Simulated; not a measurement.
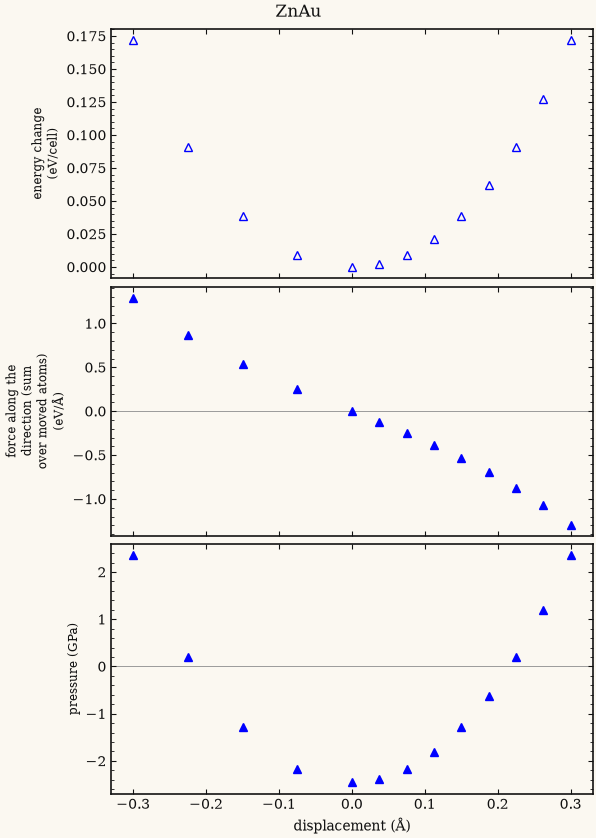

Computed with an electronic-structure code: all atoms of one element of a crystal moved along a line, all else fixed, by plane-wave density functional theory with PAW datasets, free energies less that of the undisturbed cell, pressure positive in compression; scalar-relativistic. Level: PBEsol, no spin polarisation.

wave cutoff 420 eV; k mesh 16×16×16; occupations Gaussian; smearing width 0.15 eV; k shift (0, 0, 0) (mesh steps); start as given; moved element Au; direction (0.7071, −0.7071, 0) (Cartesian unit vector).

The given structure:
```yaml
crystal:
  lattice:
    - [3.14700, 0.00000, 0.00000]
    - [0.00000, 3.14700, 0.00000]
    - [0.00000, 0.00000, 3.14700]
  atoms:
    - { symbol: Zn, position: [0.50000, 0.50000, 0.50000] }
    - { symbol: Au, position: [0.00000, 0.00000, 0.00000] }
```

**Figure.** Energy change, force along the direction (sum over moved atoms) and pressure against displacement for ZnAu, space group Pm-3m (No. 221).

The points at displacement −0.225, −0.075, 0.15 and 0.3 follow from computed ones by symmetry.

The energy rises on both sides of the starting structure, which is therefore the lowest of these points. The energy change is 0.1718 eV/cell at displacement −0.3000 Å and 0.1718 eV/cell at 0.3000 Å; the lowest computed point is at displacement 0.0000 Å (0.0000 eV/cell), and no other minimum shows. The force along the direction (sum over moved atoms) falls from 1.29 eV/Å at displacement −0.3000 Å to −1.29 eV/Å at 0.3000 Å, and changes sign near 0.000 Å. The pressure goes from 2.349 GPa at displacement −0.3000 Å to 2.349 GPa at 0.3000 Å, not monotonically, with a low of −2.451 GPa at 0.0000 Å, and changes sign near −0.215 Å and 0.216 Å. The harmonic force constant k (E = k x²/2 near the start) is 3.33 eV/Å².

Limits of the calculation: reference crystal is not relaxed.

Cost: 9 of the runs behind this (PBEsol single point; inputs of 2 atoms) took 4.8 to 37 s of wall time each (median 37 s), on one thread of Arm Neoverse V1 or Arm Neoverse V2. Launch command: `dft run input.yaml --threads 1 --pin off --max-ram 2560MiB --backend cpu --events-out ev --progress --plain --runs-dir out`. The hosts were shared with other jobs. The program was a development build.
